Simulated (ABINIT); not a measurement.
## Run report: NbB2, geometry relaxation (part 4 of 4)

NbB2 (3 atoms in the cell); Kohn-Sham DFT of a periodic cell, LDA, JTH PAW LDA v2.0, no spin polarisation (ABINIT 10.8.3); cutoff 435.38 eV, 8×8×6 k-mesh, fermi-dirac of 0.05 eV. The structure derives from an entry of the Crystallography Open Database.

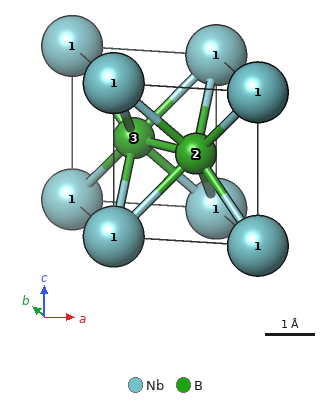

Figure 1. The input geometry (ball-and-stick view of the cell of the calculation, seen slightly off an axis; atoms are numbered from 1 in the order of the input).

## The input
```
# Pseudopotentials
pp_dirpath "./"
pseudos "Nb.LDA_PW-JTH.xml, B.LDA_PW-JTH.xml"

# Structure
acell 3*1.0 Angstrom
rprim
     3.0860000000     0.0000000000     0.0000000000
    -1.5430000000     2.6725543961     0.0000000000
     0.0000000000     0.0000000000     3.3060000000
ntypat 2
znucl 41 5
natom 3
typat 1 2 2
chkprim 0
chksymtnons 0
tolsym 1.0e-6
xred
            0.0            0.0            0.0
            2/3            1/3            1/2
            1/3            2/3            1/2

# Plane-wave basis
ecut 16.0
pawecutdg 32.0
pawovlp -1
ecutsm 0.5

# k points
kptopt 1
ngkpt 8 8 6
nshiftk 1
shiftk 0.0 0.0 0.0

# Exchange and correlation
ixc 7

# Bands and occupations
nband 14
occopt 3
tsmear 0.05 eV

# SCF cycle
nstep 80
tolvrs 1.0e-10

# Output
iomode 3
prteig 0
prtebands 0
prtwf 0
prtden 0

# Relaxation
ionmov 2
optcell 2
ntime 50
tolmxf 2.0e-5
dilatmx 1.08
```

Launch command:
```bash
mpirun --bind-to none -np 4 abinit run.abi > log 2>&1
```

## Key numbers

- outcome: converged
- space group (tolerance 0.01 Å): P6/mmm (191)
- electrons treated: 19
- free energy: −1729.6869 eV
- Fermi energy: 15.145 eV
- gap on the k-point mesh: none (metallic)
- pressure: 0.00 GPa
- final volume: 26.84 Å³
- largest force (length of the vector) at the end: under 0.001 eV/Å
- final cell: a = 3.073 Å, b = 3.073 Å, c = 3.282 Å, α = 90.00°, β = 90.00°, γ = 120.00°
- hardware: 4 threads of Arm Neoverse V2, 24 GiB of memory available, shared host
- wall time: 16 s (CPU time 64 s)
- peak memory: 0.32 GiB
